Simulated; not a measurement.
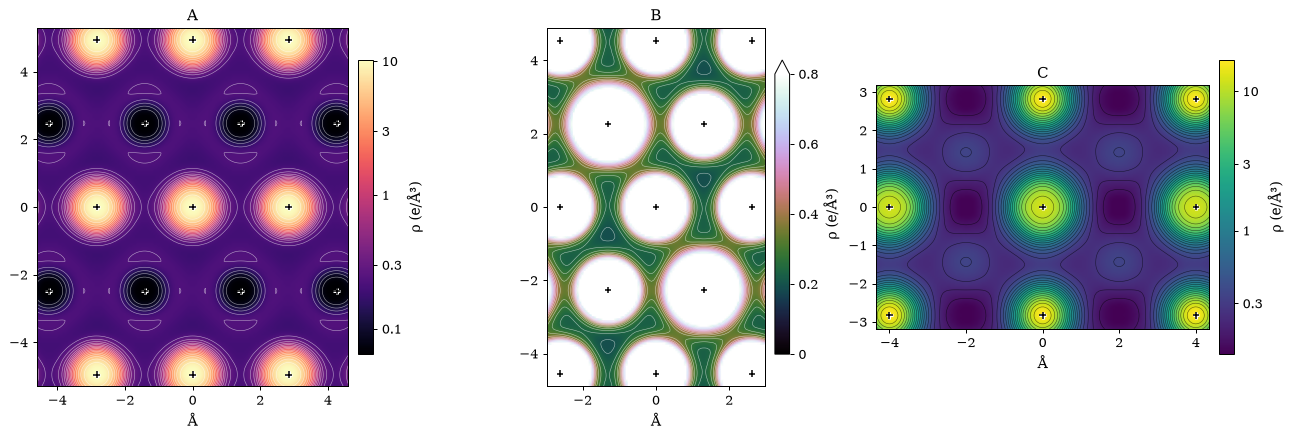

The valence charge density (pseudo) of 3 systems, each on a plane through atoms (crosses mark nuclei in the plane).

All numbers below come from an electronic-structure code, DFT PBE, scalar-relativistic, plane waves, PAW.

System 1: TiAl, the (011̄) plane of the conventional cell. Space group P4/mmm; started from the TiAl prototype; computed without spin polarisation.

```
Ti Al
1.0
     2.83730    0.00000    0.00000
     0.00000    2.83730    0.00000
     0.00000    0.00000    4.05910
Ti Al
1 1
Cartesian
  0.0000 0.0000 0.0000
  1.4187 1.4187 2.0296
```

System 2: Cu3Pt, the (111) plane of the conventional cell. Space group Pm-3m; started from the Cu3Pt prototype; computed pressure about 2 GPa in this cell; computed without spin polarisation.

System 3: SnPt3, the (110) plane of the conventional cell. Space group Pm-3m; started from the SnPt3 prototype; computed pressure about 10 GPa in this cell.

Q: Match each panel to its system.

A: Panel A is system 1, TiAl: the plane holds Ti and Al. Ti–Ti (2.84 Å): ρ at the midpoint is about 0.22 e/Å³. Panel B is system 2, Cu3Pt: the plane holds Cu and Pt. Cu–Cu (2.62 Å): the density is about 0.24 e/Å³ at the midpoint. Panel C is system 3, SnPt3: the plane holds Sn and Pt. Sn–Pt (2.83 Å): the density is about 0.32 e/Å³ at the midpoint.

Time and hardware: 3 timed runs behind this (PBE single point; inputs of 2 to 4 atoms) took 3.9 to 6.1 s of wall time each, on 4 threads of Arm Neoverse V1 or Arm Neoverse V2. Launch command: `dft run input.yaml --threads 4 --pin off --max-ram 9216MiB --backend cpu --events-out ev --progress --plain --runs-dir out`. The hosts were shared, so the times are rough. The program was a development build.
